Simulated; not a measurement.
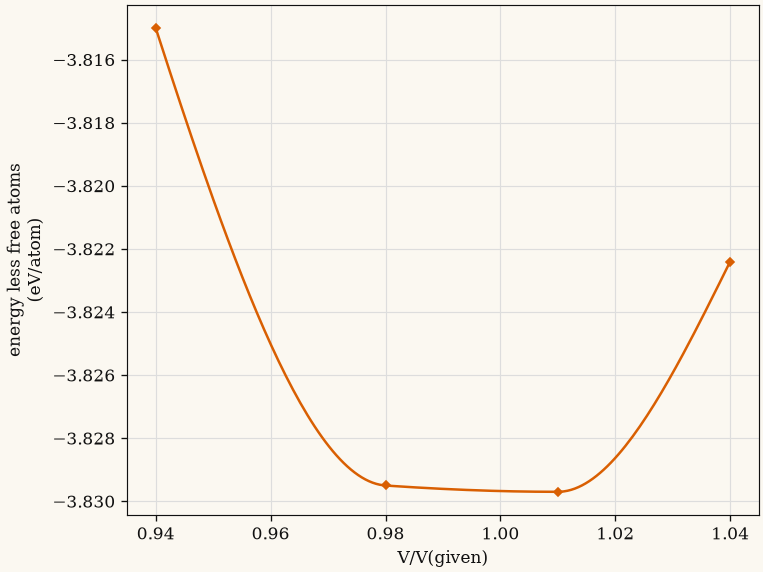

Plotted: energy less free atoms against V/V(given) for ScIn₃, space group Pm-3m (No. 221).

Structure:
```
CELL_PARAMETERS angstrom
4.46000 0.00000 0.00000
0.00000 4.46000 0.00000
0.00000 0.00000 4.46000
ATOMIC_POSITIONS crystal
Sc 0.00000 0.00000 0.00000
In 0.00000 0.50000 0.50000
In 0.50000 0.00000 0.50000
In 0.50000 0.50000 0.00000
```

Computed with an electronic-structure code: periodic Kohn-Sham DFT of a crystal at fixed atoms, scaled to the stated factor times the given cell; pressure positive in compression, energy less spherical unpolarised free atoms. Level: PBEsol.

method all-electron LAPW; relativity scalar; k mesh 8×8×8; occupations Fermi–Dirac; smearing width 0.08 eV; basis error target 1 (meV/atom); nucleus Gaussian.

V(given) is 22.18 Å³/atom.

From this curve and the settings, what does the calculation give for the pressure at the same points?

The pressure falls from 4.283 GPa at V/V(given) 0.94 to −2.575 GPa at 1.04, and changes sign near 1.00.

```csv
V/V(given),pressure (GPa)
0.94,4.283
0.98,1.068
1.01,-0.908
1.04,-2.575
```

Cost: 4 timed runs behind this (inputs of 4 atoms) took 48 to 50 s of wall time each, on one thread of Arm Neoverse V1. Launch command: `dft run input.yaml --threads 1 --pin off --max-ram 4096MiB --backend cpu --events-out ev --progress --plain --runs-dir out`. The hosts were shared, and the program was a development build.
